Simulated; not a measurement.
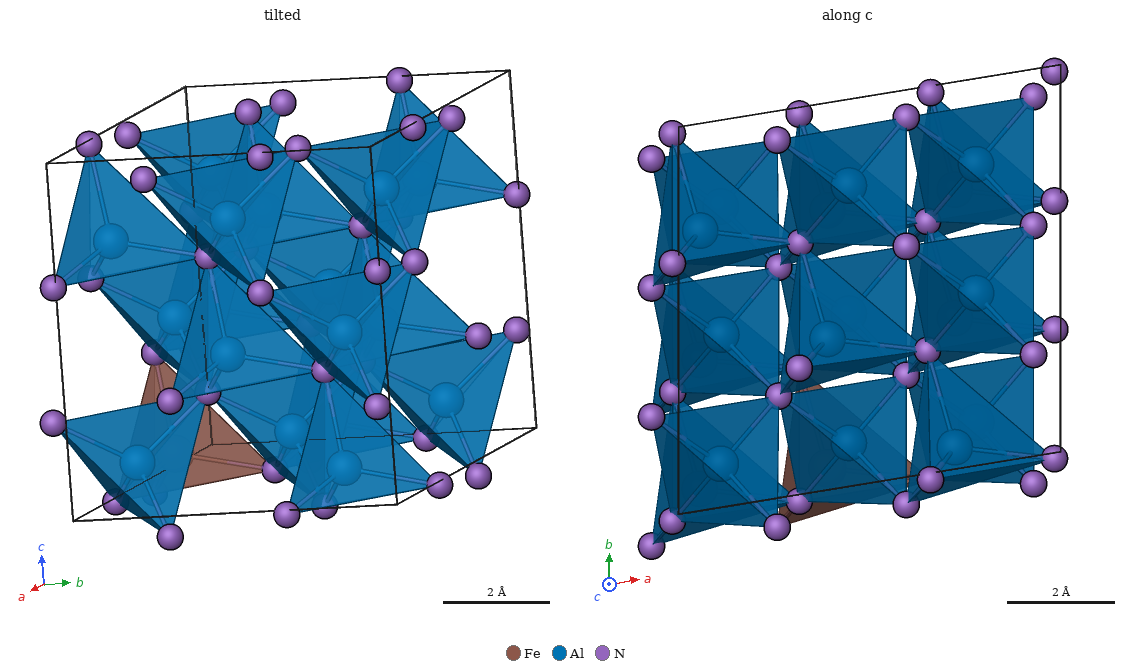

Crystal structure, polyhedral style, seen slightly off an axis and along the c axis. The parallelepiped is the simulation cell. Some neighbours outside the box are added. Cell: a = 7.388 Å, b = 7.388 Å, c = 7.388 Å, α = 78.93°, β = 78.93°, γ = 78.93°.

The structure is one of Al$_{17}$FeN$_{18}$. Space group R3m (No. 160), lattice rhombohedral (trigonal R). Atoms per cell: 36 (17 Al, 1 Fe, 18 N). The polyhedra are AlN4 tetrahedra and FeN4 tetrahedra; they share corners. Fe is linked to four N in a tetrahedral arrangement at about 2.0 Å. Al sits among four N in a tetrahedral arrangement at about 1.9 Å. Numbers of contacts at bonding distance: N 4. The bonds build a three-dimensional framework.

The starting point was a structure listed in the Materials Project, repeated into a supercell with a point defect put in. The atoms were relaxed in a fixed cell with the program, DFT PBE, scalar-relativistic, plane waves, PAW.

Cost: the PBE relaxation behind this (36 atoms in its input) took 39 s of wall time on 4 threads of Arm Neoverse V2, with a peak memory of 1.2 GiB. The host was shared with other jobs. The program was a development build.
